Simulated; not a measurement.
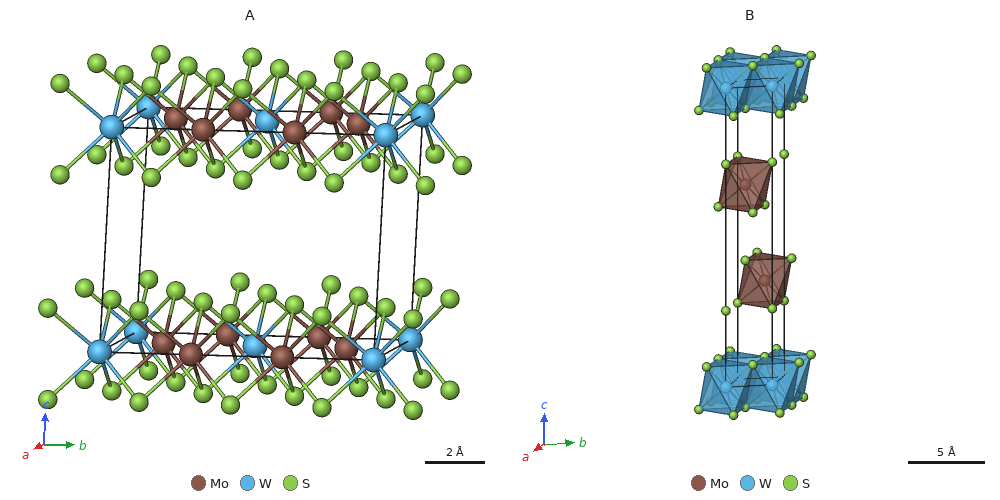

Two structures of Mo₂WS₆, each relaxed to rest (conventional cells in solid outline, small ones repeated, not to one scale). Method: DFT PBE, scalar-relativistic, plane waves, PAW, without spin polarisation.

### What are the two structures?

A: 18 atoms a cell on a base-centred monoclinic lattice, Cm. B: 9 atoms a cell on a primitive hexagonal lattice, P-3m1.

### Which is the more stable form at this level of theory?

A is lower, by 288 meV/atom at this level of theory (energies at zero smearing). Volumes: A 21.9, B 19.8 Å³/atom.

One or both may be structure types tried for this composition rather than known phases.

Timing: of two timed runs behind this, the shorter took 69 s of wall time and the longer 91 s, on 1 to 2 threads of Arm Neoverse V1 or Intel Xeon Platinum 8375C (Ice Lake). Shared hosts; development build.
